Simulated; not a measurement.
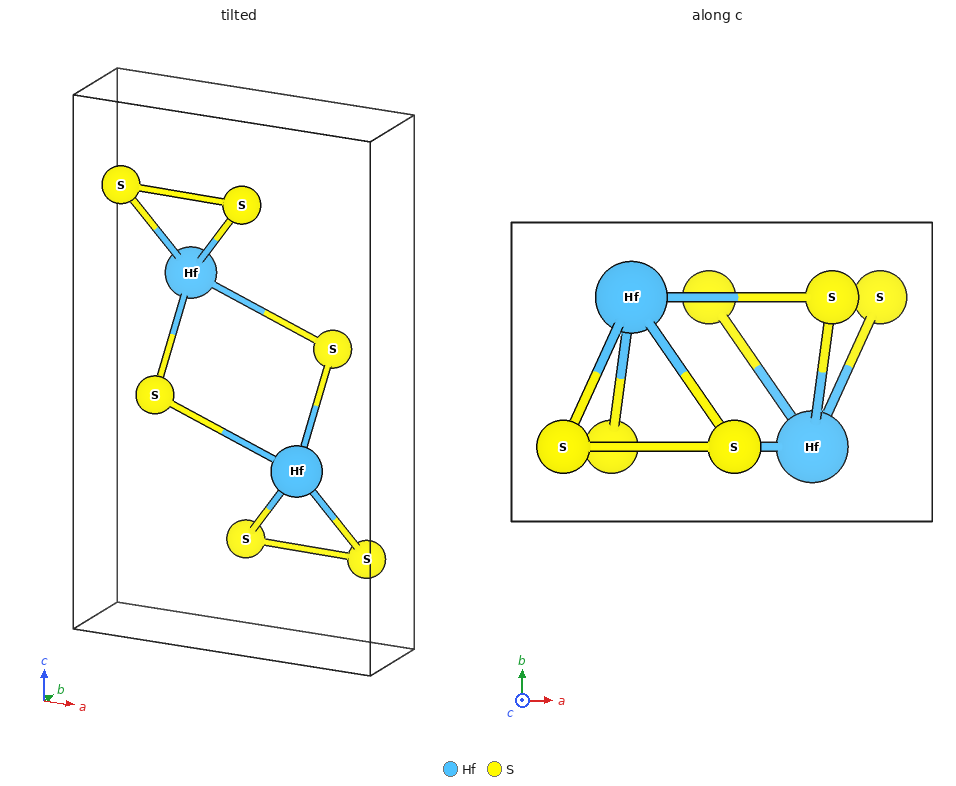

Crystal structure, ball-and-stick style, seen slightly off an axis and along the c axis. One conventional unit cell is outlined, and atoms on its boundary appear in each equivalent place.

HfS₃, space group P2_1/m (No. 11), a = 5.104 Å, b = 3.597 Å, c = 8.985 Å, α = 90.00°, β = 97.43°, γ = 90.00°. Provenance: a structure listed in the Materials Project. Earlier steps of the study may have refined or changed the cell and positions. A calculation with the program used it as input.

This one geometry was computed with an electronic-structure code (DFT, plane waves, PAW) at five levels of theory: PBE0, r2SCAN, LDA, PBE and HSE06.

Question: Which level gives the highest pressure at this volume, and what does that say about its equilibrium volume?

Answer: Highest: PBE (2.3 GPa), which points to the largest equilibrium volume. Lowest, with the smallest volume: LDA (-4.1 GPa). Levels within 0.5 GPa of each other can't be told apart.

Question: How does the band gap change with the level of theory?

Answer: LDA: a gap of 0.91 eV, indirect; PBE: a gap of 1.09 eV, indirect; r2SCAN: a gap of 1.45 eV, indirect; HSE06: a gap of 1.98 eV, indirect; PBE0: a gap of 2.70 eV, indirect.

Question: Collect the results in a table.

Answer:
| level | cutoff (eV) | k-mesh of the run's cell | gap (eV) | pressure (GPa) |
| --- | --- | --- | --- | --- |
| PBE0 | 420 | 4×4×2 | 2.70 | 0.6 |
| r2SCAN | 500 | 6×8×4 | 1.45 | 1.0 |
| LDA | 420 | 6×8×4 | 0.91 | -4.1 |
| PBE | 420 | 6×8×4 | 1.09 | 2.3 |
| HSE06 | 420 | 4×4×2 | 1.98 | 0.7 |

Gaps are taken on the k-mesh or band path of each run.

Wall time of the runs with 8 atoms in the input: LDA single point, 24 s; PBE band structure, 35 s; r2SCAN single point, 52 s; PBE0 single point, 5.3 min; HSE06 single point, 6.2 min. They ran on 4 threads of AMD EPYC (Zen 3). Launch command: `dft run input.yaml --threads 4 --pin off --max-ram 7372MiB --backend cpu --events-out ev --progress --plain --runs-dir out`. This isn't a like-for-like benchmark. The hosts were shared, and the program was a development build.
